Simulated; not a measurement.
System: a slab cut from Ni₃Sn (slab content Ni₁₅Sn₅), space group P6_3/mmc (No. 194).

Structure:
```yaml
crystal:
  lattice:
    - [5.23100, 0.00000, 0.00000]
    - [-2.61550, 4.53020, 0.00000]
    - [0.00000, 0.00000, 4.19310]
  atoms:
    - { symbol: Ni, position: [0.84050, 0.68110, 0.25000] }
    - { symbol: Ni, position: [0.15950, 0.84050, 0.75000] }
    - { symbol: Ni, position: [0.31890, 0.15950, 0.25000] }
    - { symbol: Ni, position: [0.15950, 0.31890, 0.75000] }
    - { symbol: Ni, position: [0.84050, 0.15950, 0.25000] }
    - { symbol: Ni, position: [0.68110, 0.84050, 0.75000] }
    - { symbol: Sn, position: [0.33333, 0.66667, 0.25000] }
    - { symbol: Sn, position: [0.66667, 0.33333, 0.75000] }
```

One of the inputs:
```
crystal:
  lattice:
    - [5.2309677424, 0.0, 0.0]
    - [-2.6154838712, 4.5301509513, 0.0]
    - [0.0, 0.0, 23.386244305]
  atoms:
    - { symbol: Ni, position: [0.3189217978, 0.1594608989, 0.3207013449] }
    - { symbol: Ni, position: [0.8405391011, 0.1594608989, 0.3207013449] }
    - { symbol: Ni, position: [0.8405391011, 0.6810782022, 0.3207013449] }
    - { symbol: Sn, position: [0.3333333333, 0.6666666667, 0.3207013449] }
    - { symbol: Ni, position: [0.1594608989, 0.3189217978, 0.4103506724] }
    - { symbol: Ni, position: [0.6810782022, 0.8405391011, 0.4103506724] }
    - { symbol: Ni, position: [0.1594608989, 0.8405391011, 0.4103506724] }
    - { symbol: Sn, position: [0.6666666667, 0.3333333333, 0.4103506724] }
    - { symbol: Ni, position: [0.3189217978, 0.1594608989, 0.5] }
    - { symbol: Ni, position: [0.8405391011, 0.1594608989, 0.5] }
    - { symbol: Ni, position: [0.8405391011, 0.6810782022, 0.5] }
    - { symbol: Sn, position: [0.3333333333, 0.6666666667, 0.5] }
    - { symbol: Ni, position: [0.1594608989, 0.3189217978, 0.5896493276] }
    - { symbol: Ni, position: [0.6810782022, 0.8405391011, 0.5896493276] }
    - { symbol: Ni, position: [0.1594608989, 0.8405391011, 0.5896493276] }
    - { symbol: Sn, position: [0.6666666667, 0.3333333333, 0.5896493276] }
    - { symbol: Ni, position: [0.3189217978, 0.1594608989, 0.6792986551] }
    - { symbol: Ni, position: [0.8405391011, 0.1594608989, 0.6792986551] }
    - { symbol: Ni, position: [0.8405391011, 0.6810782022, 0.6792986551] }
    - { symbol: Sn, position: [0.3333333333, 0.6666666667, 0.6792986551] }
basis:
  ecutwfc: 420
kpoints:
  mp_grid: { grid: [9, 9, 1] }
hamiltonian:
  xc: pbesol
scf:
  occupations: { method: gaussian, width: 0.1 }
output:
  forces: true
  eigenvalues: true
  write_density: true
  write_potential: true
  elf: true
  volumetric_format: npy
relax:
  adjacent_minimum: "off"
  f_tol: 0.02
  max_steps: 60
efield:
  axis: 3
  dipole_correction: true
  ramp_width: 0.04
```

Run as:
```bash
dft run input.yaml --threads 4 --pin off --max-ram 10240MiB --backend cpu --events-out ev --progress --plain --runs-dir out
```

How it was computed, with an electronic-structure code: spacing and rumpling of the atomic planes of a slab cut from the relaxed bulk cell along the Miller plane (conventional indices), bottom to top, after all atoms relax, plane waves with PAW datasets, Γ-centred k mesh. Level: PBEsol, no spin polarisation.

space group in which the indices count 194; Miller index h 0; Miller index k 0; Miller index l 1; top plane Ni3Sn; bottom plane Ni3Sn; planes 5; surface cell (1, 1); slab thickness as cut 8.39 Å; vacuum 15 Å; surface area 23.7 Å²; surface a 5.231 Å; surface b 5.231 Å; surface angle 120 °; slab atoms 20; wave cutoff 420 eV; k mesh 9×9×1; occupations Gaussian; smearing width 0.1 eV; boundary dipole corrected.

Predict the spacing change of each pair of planes. The cases: 1–2; 2–3; 3–4; 4–5.

The least value, −0.015 Å, is that of 1–2 and 4–5, and the largest, −0.002 Å, that of 2–3 and 3–4. In rising order: 1–2 (−0.015), 4–5 (−0.015), 2–3 (−0.002), 3–4 (−0.002), in Å. The spacing to next, in Å, is 2.082 for 1–2, 2.095 for 2–3, 2.095 for 3–4 and 2.082 for 4–5.

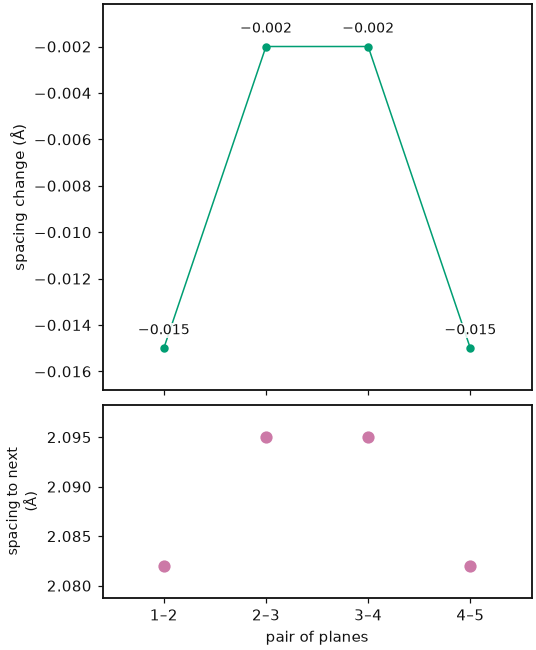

Limits of the calculation: no spin polarisation, a magnetic state may lie lower; xc potential rough in thin density.

Wall time of the runs: PBEsol single point (2 runs, 8 to 20 atoms), 6.7 to 60 s each; PBEsol cell relaxation (8 atoms), 52 s; PBEsol relaxation (20 atoms), 4 min. They ran on 4 threads of Intel Xeon Platinum 8259CL (Skylake/Cascade Lake). Each time covers all that its run computed. The hosts were shared, and the program was a development build.
